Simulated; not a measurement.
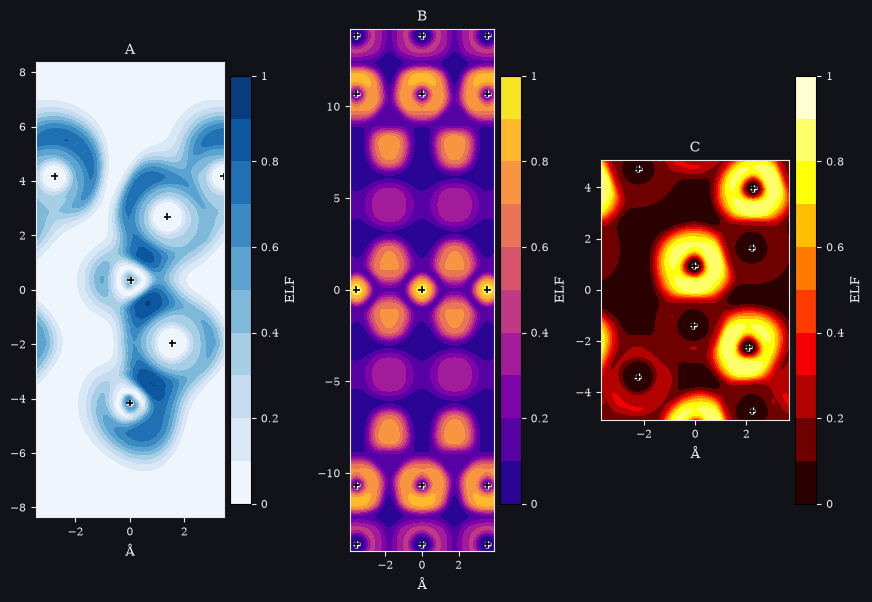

The electron localisation function of 3 systems, each on a plane through atoms (crosses mark nuclei in the plane).

All numbers below come from DFT PBE, scalar-relativistic, plane waves, PAW.

System 1: Al$_{4}$GeSb$_{4}$ (slab), the (100) plane of the calculation cell, a cut from vacuum to vacuum. Relaxed with some atoms held in place (force components of up to 1.3 eV/Å remain on those); spin-polarised.

```yaml
crystal:
  lattice:
    - [4.40138, 0.00000, 0.00000]
    - [0.00000, 6.22449, 0.00000]
    - [0.00000, 0.00000, 25.60207]
  atoms:
    - { symbol: Al, position: [0.00000, 0.75000, 0.33200] }
    - { symbol: Sb, position: [0.50000, 0.50000, 0.33200] }
    - { symbol: Al, position: [0.50000, 0.25000, 0.41796] }
    - { symbol: Sb, position: [0.00000, 0.00000, 0.41796] }
    - { symbol: Al, position: [0.00000, 0.75584, 0.50820] }
    - { symbol: Sb, position: [0.50000, 0.50779, 0.50360] }
    - { symbol: Al, position: [0.50000, 0.18016, 0.56932] }
    - { symbol: Sb, position: [0.00000, 0.97175, 0.59954] }
    - { symbol: Ge, position: [0.00000, 0.30508, 0.65730] }
```

System 2: TlCrSe$_{2}$, the (100) plane of the conventional cell. Space group R-3m; a structure from a database of computed crystals, not necessarily the ambient phase; spin-polarised.

System 3: Zn$_{10}$S$_{9}$ (cell with a defect), the (010) plane of the calculation cell. 

```yaml
crystal:
  lattice:
    - [0.00000, -6.66182, 0.00000]
    - [5.76931, -3.33091, 0.00000]
    - [0.00000, -2.22061, 9.44929]
  atoms:
    - { symbol: Zn, position: [0.66841, 0.66769, 0.99274] }
    - { symbol: Zn, position: [0.33656, 0.33138, 0.99276] }
    - { symbol: Zn, position: [0.00554, 0.99955, 0.99166] }
    - { symbol: Zn, position: [0.44598, 0.66150, 0.66430] }
    - { symbol: Zn, position: [0.10793, 0.33763, 0.66430] }
    - { symbol: Zn, position: [0.77937, 0.99956, 0.66494] }
    - { symbol: Zn, position: [0.21870, 0.67546, 0.33922] }
    - { symbol: Zn, position: [0.89459, 0.32367, 0.33923] }
    - { symbol: Zn, position: [0.54297, 0.99956, 0.34444] }
    - { symbol: S, position: [0.59773, 0.65096, 0.25331] }
    - { symbol: S, position: [0.24912, 0.34816, 0.25332] }
    - { symbol: S, position: [0.89675, 0.99956, 0.25298] }
    - { symbol: S, position: [0.13766, 0.66879, 0.58426] }
    - { symbol: S, position: [0.80688, 0.33034, 0.58427] }
    - { symbol: S, position: [0.46699, 0.99956, 0.59051] }
    - { symbol: S, position: [0.36494, 0.65560, 0.91000] }
    - { symbol: S, position: [0.02101, 0.34348, 0.90999] }
    - { symbol: S, position: [0.70618, 0.99954, 0.91073] }
    - { symbol: Zn, position: [0.28852, 0.99954, 0.13211] }
```

**Match each panel to its system.**

Panel A is system 1, Al$_{4}$GeSb$_{4}$: the plane holds Al, Sb and Ge. Ge–Sb (2.55 Å): the ELF reaches about 0.55 near the midpoint. Panel B is system 2, TlCrSe$_{2}$: the plane holds Cr, Tl and Se. Tl–Se (3.20 Å): the ELF is about 0.20 at the midpoint. Panel C is system 3, Zn$_{10}$S$_{9}$: the plane holds Zn and S. Zn–S (2.32 Å): the ELF peaks at about 0.90 in the valence shell of S, 0.9 Å from its nucleus, and is about 0.55 at the midpoint.

Wall time of the runs: PBE relaxation (2 runs, 9 to 19 atoms), 29 s to 1.8 min each on 4 threads; PBE cell relaxation (4 atoms), 5.5 min on one thread. They ran on Arm Neoverse V2. Launch command of the longest: `dft run input.yaml --threads 1 --pin off --max-ram 2560MiB --backend cpu --events-out ev --progress --plain --runs-dir out`. The times give a sense of scale, and aren't a controlled comparison. The hosts were shared with other jobs. The program was a development build.
